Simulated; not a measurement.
Given this structure:

Space group P-3m1 (No. 164). a = 3.389 Å, b = 3.389 Å, c = 5.657 Å, α = 90.00°, β = 90.00°, γ = 120.00°
```
atom  site  symmetry       x       y       z
  Ti    1a      -3m.  0.0000  0.0000  0.0000
   S    2d       3m.  0.3333  0.6667  0.2500
```

What would you see if this were drawn?

Answer. It has the composition TiS2. The atoms follow space group P-3m1 (No. 164); the Bravais lattice is primitive hexagonal. Prototype: cadmium iodide (CdI₂, 1T) type. Counting shared atoms by their share gives 1 Ti, 2 S, or 3 atoms. The coordination shell of Ti holds six S in an octahedral arrangement at 2.41 Å. Each S atom is coordinated by three Ti in a trigonal pyramidal arrangement at 2.41 Å. Some metal-metal contacts may not be counted. The contacts within bonding distance build TiS2 layers parallel to (001).

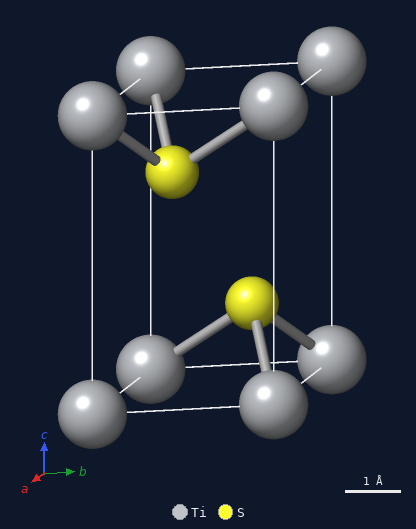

The figure gives a ball-and-stick picture of the atoms, viewed slightly off an axis. The edges of the conventional unit cell are marked.

Starting structure: a structure as deposited in the Crystallography Open Database. The cell was then strained or its atoms displaced on purpose. It went into a calculation with the program.

The run behind this (3 atoms in its input) needed 22 s (wall time) on one thread of Intel Xeon Platinum 8488C (Sapphire Rapids), with a peak memory of 0.87 GiB. The command was `dft run input.yaml --threads 1 --pin off --max-ram 6144MiB --backend cpu --events-out ev --progress --plain --runs-dir out`. The host was shared, and the program was a development build.
